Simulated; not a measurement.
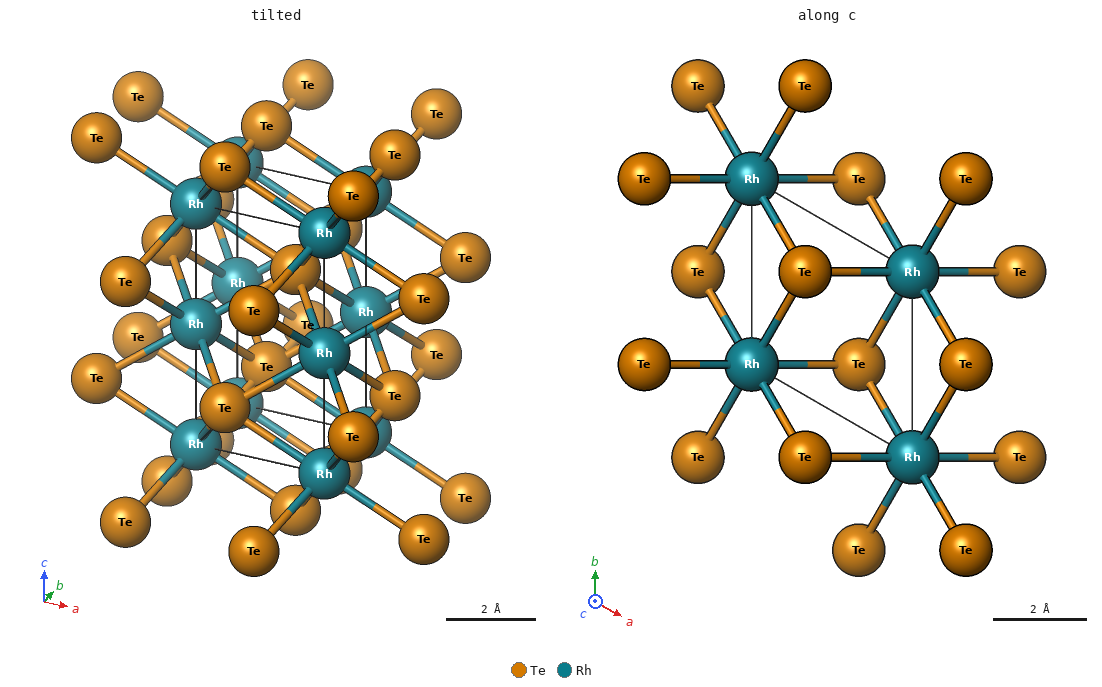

Structure drawing (ball-and-stick), viewed slightly off an axis and along the c axis. Lines trace the edges of the conventional unit cell. A few atoms beyond the faces are included. Cell: a = 4.01 Å, b = 4.01 Å, c = 5.60 Å, α = 90.00°, β = 90.00°, γ = 120.00°.

The structure comes from a structure as deposited in the Crystallography Open Database. Earlier steps of the study may have refined or changed the cell and positions. It was run through an electronic-structure code as a DFT input.

Q: Give a description of the structure.

A: The stoichiometry is TeRh. Its lattice is primitive hexagonal, its space group P6_3/mmc (No. 194). The structure is of the kind named nickel arsenide (NiAs) type. The cell has 4 atoms, namely 2 Te, 2 Rh. About every Te there are six Rh in a distorted trigonal prismatic arrangement at about 2.7 Å. The Rh atoms are each bonded to six Te in a distorted octahedral arrangement at about 2.7 Å. Not all metal-metal contacts are counted. The bonds build a three-dimensional framework.

Computational set-up: unnamed code, DFT PBEsol, scalar-relativistic, plane waves, PAW, E_cut = 420 eV, a 12×12×8 mesh of k-points, Gaussian smearing of 0.1 eV, no spin polarisation.

Q: Is it conducting or gapped at this level?

A: A metal: bands cross the Fermi level.

Q: How are the electrons shared out in a Bader analysis?

A: Te +0.27 e; Rh -0.27 e.

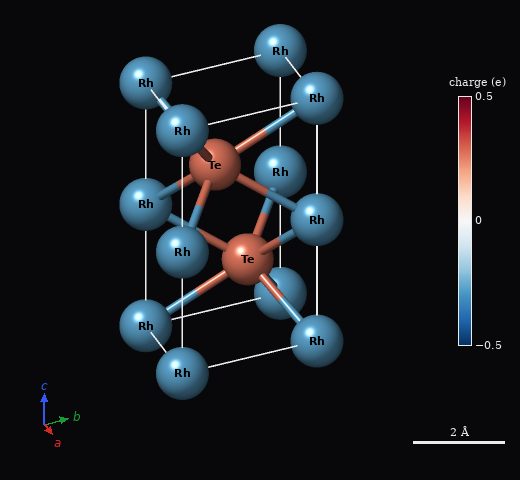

The atoms coloured by those charges. The run's cell of 4 atoms is drawn.

Q: Is this the optimised geometry for these settings?

A: Yes. All forces vanish to within 0.01 eV/Å. The pressure is 0.0 GPa, close to zero.

Timing: a run of the PBEsol single point behind this (4 atoms in its input) took 81 s (wall time) on one thread of Arm Neoverse V1, with a peak memory of 0.7 GiB. The command was `dft run input.yaml --threads 1 --pin off --max-ram 2560MiB --backend cpu --events-out ev --progress --plain --runs-dir out`. The host was shared with other jobs. The program was a development build.
